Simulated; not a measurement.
A periodic structure is given below.

```xyz
8
Lattice="3.4929 0.0000 0.0000 -1.7464 3.0249 0.0000 0.0000 0.0000 11.3549" Properties=species:S:1:pos:R:3 pbc="T T T"
In    0.0000    0.0000    8.5111
In    0.0000    2.0166    0.0958
In    0.0000    2.0166    5.5698
Ga    0.0000    0.0000    2.8017
N     0.0000    0.0000    0.8484
N     0.0000    0.0000    6.3371
N     0.0000    2.0166    3.3657
N     0.0000    2.0166    9.2691
```

Question: Interpret the file: composition, symmetry and coordination.

Answer: The material is In3GaN4. Space group: P3m1 (No. 156). Lattice: primitive hexagonal. Counting shared atoms by their share gives 3 In, 1 Ga, 4 N, or 8 atoms. The polyhedra are GaN4 tetrahedra and InN4 tetrahedra; they share corners. Each In atom has four N in a tetrahedral arrangement at 2.15 to 2.20 Å around it. The neighbours of Ga are four N in a distorted tetrahedral arrangement at 1.95 to 2.09 Å. The numbers of neighbours within bonding distance are N 4. The bonds build a three-dimensional framework.

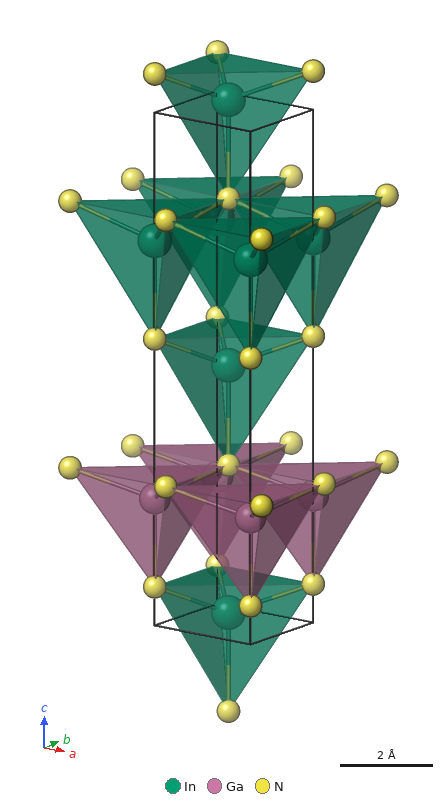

Polyhedral representation of a periodic structure, projected slightly off an axis. The parallelepiped is the conventional unit cell. Some atoms of the next cells are drawn as well.

The structure was taken from a structure listed in the Materials Project. Earlier steps of the study may have refined or changed the cell and positions. The program was used for an electronic-structure calculation on it.

At this level of theory the cell isn't at rest (stretched, at -5 GPa), so its distances can differ from those at equilibrium, the more so the softer the solid.

The PBEsol single point behind this (8 atoms in its input) needed 7 s of wall time on one thread of Intel Xeon Platinum 8259CL (Skylake/Cascade Lake), with a peak memory of 0.43 GiB. The command was `dft run input.yaml --threads 1 --pin off --max-ram 2560MiB --backend cpu --events-out ev --progress --plain --runs-dir out`. The host was shared, and the program was a development build.
